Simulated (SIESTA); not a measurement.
## A series of single points on Zn2SeS

System: Zn2SeS (R3m, 4 atoms in the cell).
Method: Kohn-Sham DFT of a periodic cell, PBEsol, PseudoDojo 0.4 standard, converted to PSML, no spin polarisation (SIESTA 5.4.2).

The 7 runs differ only in the geometry, by an even scaling of the cell at fixed fractional positions. The structure derives from a Materials Project entry.

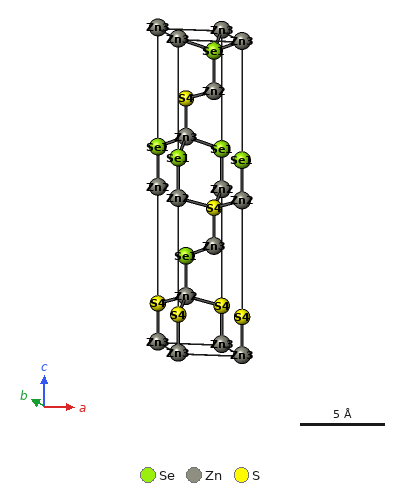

Figure 1. The structure of run 4 (ball-and-stick view of the cell 3 times as large as that of the calculation, set on its symmetry axes, seen slightly off an axis; atoms are numbered from 1 in the order of the input). An atom can appear more than once, as a periodic image.

**Input of run 4**
```
SystemName                      Zn2SeS
SystemLabel                     Zn2SeS
NumberOfSpecies                 3
NumberOfAtoms                   4
%block ChemicalSpeciesLabel
  1  34 Se
  2  30 Zn
  3  16 S
%endblock ChemicalSpeciesLabel

LatticeConstant                 1.0 Ang
%block LatticeVectors
     1.9537496344     1.1279978773     6.3836531570
    -1.9537496344     1.1279978773     6.3836531570
     0.0000000000    -2.2559957547     6.3836531570
%endblock LatticeVectors
AtomicCoordinatesFormat         Fractional
%block AtomicCoordinatesAndAtomicSpecies
     0.6245269400     0.6245269400     0.6245269400  1  Se
     0.4963773900     0.4963773900     0.4963773900  2  Zn
     0.0037438600     0.0037438600     0.0037438600  2  Zn
     0.1253508100     0.1253508100     0.1253508100  3  S
%endblock AtomicCoordinatesAndAtomicSpecies

%block kgrid.MonkhorstPack
    8   0   0  0.0
    0   8   0  0.0
    0   0   8  0.0
%endblock kgrid.MonkhorstPack
XC.Functional                   GGA
XC.Authors                      PBEsol
PAO.BasisSize                   DZP
PAO.EnergyShift                 0.003 Ry
Mesh.Cutoff                     800 Ry
OccupationFunction              FD
ElectronicTemperature           0.05 eV
MaxSCFIterations                120
SCF.MustConverge                false
SCF.Mixer.Method                Pulay
SCF.Mixer.Weight                0.25
SCF.Mixer.History               8
SCF.DM.Tolerance                5.0e-05
SCF.H.Tolerance                 1.0e-03 eV
WriteForces                     true
Charge.Mulliken                 end
%block PAO.Basis
  Se 4
  n=4 0 2
    5.129 0.000
  n=4 1 2
    6.708 0.000
  n=3 2 2
    2.662 0.000
  n=4 2 1
    6.708
  Zn 5
  n=3 0 2
    2.276 0.000
  n=4 0 2
    6.317 0.000
  n=3 1 2
    2.537 0.000
  n=4 1 1
    6.317
  n=3 2 2
    4.164 0.000
%endblock PAO.Basis
```

Command:
```bash
siesta Zn2SeS.fdf > Zn2SeS.out 2>&1
```

Lattice vectors (Å) and fractional positions of run 4:
```
   1.953750    1.127998    6.383653
  -1.953750    1.127998    6.383653
   0.000000   -2.255996    6.383653
Se  0.624527  0.624527  0.624527
Zn  0.496377  0.496377  0.496377
Zn  0.003744  0.003744  0.003744
S   0.125351  0.125351  0.125351
```

Run 5 differs from it as follows:
```diff
-     1.9537496344     1.1279978773     6.3836531570
-    -1.9537496344     1.1279978773     6.3836531570
-     0.0000000000    -2.2559957547     6.3836531570
+     1.9666887508     1.1354682796     6.4259302378
+    -1.9666887508     1.1354682796     6.4259302378
+     0.0000000000    -2.2709365594     6.4259302378
```

**Results, with one run withheld**

| run | volume per atom (Å³) | free energy per atom, from the lowest run given (meV) | pressure (GPa) | gap on the mesh (eV) |
| --- | --- | --- | --- | --- |
| 1 | 19.837 | 15.96 | 4.80 | 2.06 |
| 2 | 20.259 | 5.96 | 2.87 | 1.94 |
| 3 | 20.681 | 0.67 | 1.16 | 1.83 |
| 4 | 21.103 | 0.00 | −0.37 | 1.72 |
| 5 | 21.525 | ? | ? | ? |
| 6 | 21.947 | 9.23 | −3.03 | 1.52 |
| 7 | 22.369 | 18.67 | −4.11 | 1.42 |

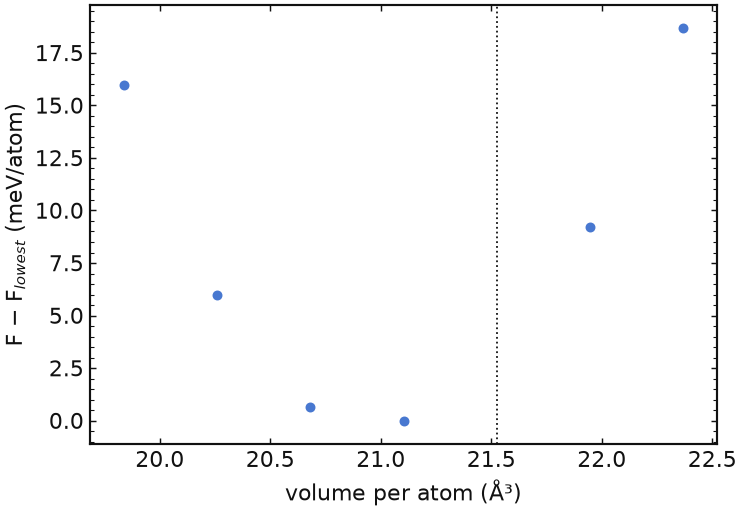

Figure 2. Free energy per atom of the runs given; the dotted line marks run 5.

Fit the runs given and predict run 5.

A cubic polynomial in V^(−2/3) (the Birch–Murnaghan form), fitted to the 6 runs given, misses them by at most 0.09 meV per atom. With x = V^(−2/3) − 0.13137 Å⁻², it reads F = −0.24845 − 121.94 x + 6.3655e+05 x² + 2.4199e+06 x³ (meV per atom). At run 5 it gives 2.90 meV per atom, and the run itself gives 2.87. The slope of the fit gives a pressure −dF/dV of −1.80 GPa there, and the run prints −1.78 GPa. The fit has its minimum at 20.979 Å³ per atom, where V d²F/dV² gives 74.8 GPa. Cell shape and fractional positions are held, so this is the stiffness under even scaling; the relaxed bulk modulus wasn't computed. The gap on the mesh goes, without turning, from 2.06 eV in run 1 to 1.42 eV in run 7; run 5 has 1.62 eV. These are gaps of this functional on this mesh, which can miss the band edges; they aren't the measured gap.

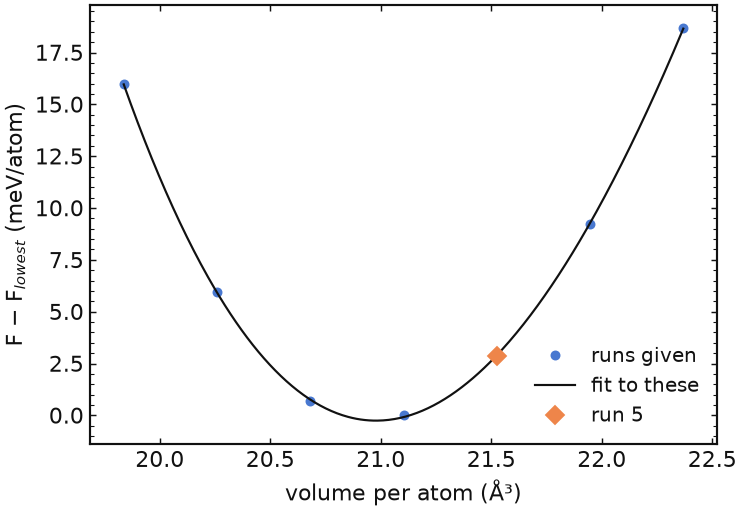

Figure 3. The fit and the withheld run.

**Some lines of the output (run 5)**
```
[...]
outcell: Cell volume (Ang**3)        :     86.0990
stepf: Fermi-Dirac step function
siesta: Etot    =    -14943.279328
siesta: FreeEng =    -14943.279518
        iscf     Eharris(eV)        E_KS(eV)     FreeEng(eV)     dDmax    Ef(eV) dHmax(eV)
siesta: E_KS(eV) =           -14965.6108
siesta: E_KS - E_eggbox =    -14965.6108
siesta: Etot    =    -14965.610802
siesta: FreeEng =    -14965.610802
siesta:         Fermi =      -3.210885
siesta: Cell volume =         86.098958 Ang**3
    Orbital volume contribution        =           2.333594 eV
```

Notes: Points of doubt noted for this run: mulliken charges of long orbitals; valence orbitals made in semicore potential. With a small basis of atomic orbitals these values can differ much from converged plane-wave results.

Run times: 7 timed runs behind this (PBEsol single point; inputs of 4 atoms) needed 87 s to 1.8 min of wall time each (median 97 s), on one thread of AMD EPYC 9R45 (Zen 5). The hosts were shared with other jobs.
